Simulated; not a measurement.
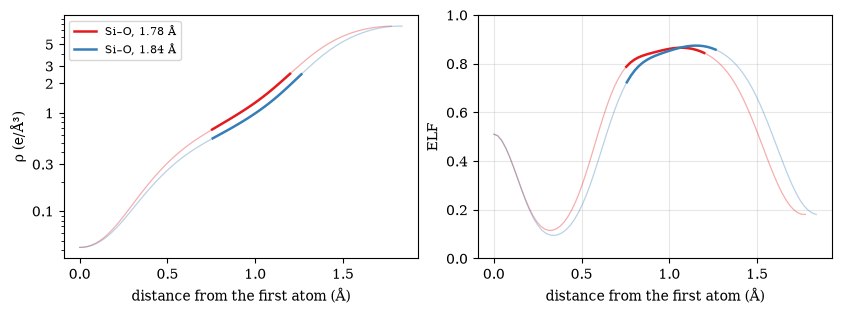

SiO2. Valence charge density (pseudo) and electron localisation function along straight lines between neighbouring atoms. Thin, pale parts lie inside the atomic spheres.

Space group P4₂/mnm; a cell that goes back to a database of computed crystals (as listed there, or changed since), not necessarily the ambient phase; computed pressure about −10 GPa in this cell.

All numbers below come from Kohn-Sham DFT of a periodic cell, r2SCAN, built-in PAW.

The density is the valence pseudo-density of a PAW calculation; it isn't the true density close to the nuclei.

### What can be read from the curves?

Si–O (1.78 Å): the density is about 0.94 e/Å³ at the midpoint; the ELF peaks at about 0.85 between the atoms.
Si–O (1.84 Å): ρ is about 0.8 e/Å³ halfway; the ELF peaks at about 0.85 between the atoms.

Timing: the run behind this (6 atoms in its input) took 13 s on 2 threads of Intel Xeon Platinum 8488C (Sapphire Rapids), with a peak memory of 0.52 GiB. The host was shared, and the program was a development build.
